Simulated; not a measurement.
System: Nb.

Method: structures of one element relaxed from several starts, energies per atom over the lowest found; plane waves with PAW datasets, scalar-relativistic, 0 K, zero pressure, differences under 4 meV/atom not resolved, mostly without spin and no moment found where it was tried; k meshes differ from cell to cell, which blurs steps of a few meV. Level: PBEsol.

wave cutoff 420 eV.

The lowest cell of each common structure type is shown, the nine lowest types at most, among those that were run; symmetric cells are held by their symmetry and may be saddle points.

What does the calculation give for the energies of relaxed structures above the lowest found? The cases: beta-tin; dhcp; fcc; omega; bcc; 9R (Sm type); hcp; A15; simple hexagonal.

The lowest is bcc; among the types shown, next comes A15, from 116.4 meV/atom up. In rising order: bcc (0.0); A15 (116.4); omega (209.5); dhcp (303.6) and 9R (Sm type) (306.9), within 4 of each other; hcp (311.3); fcc (347.5); beta-tin (623.1); simple hexagonal (651.3), in meV/atom.

```
       structure  energy above the lowest (meV/atom)  volume per atom (Å³)
        beta-tin                               623.1                 18.46
            dhcp                               303.6                 18.03
             fcc                               347.5                 18.13
           omega                               209.5                 17.85
             bcc                                 0.0                 17.50
    9R (Sm type)                               306.9                 18.03
             hcp                               311.3                 18.03
             A15                               116.4                 17.94
simple hexagonal                               651.3                 18.66
```

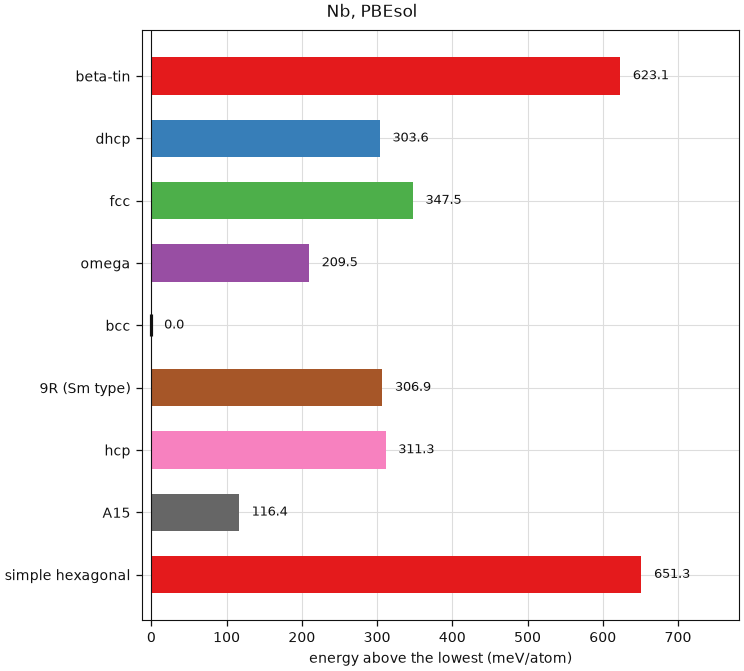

Note: the lowest cell of this level need not be the phase observed; 5 cells of other types, from 153 meV/atom up, lie in this range and aren't shown.

Time and hardware: 18 timed runs behind this (PBEsol cell relaxation) needed 11 s to 6.4 min of wall time each (median 66 s), on 1 to 4 threads of Arm Neoverse V1 or Arm Neoverse V2 (where recorded). Some hosts were shared, and the program was a development build.
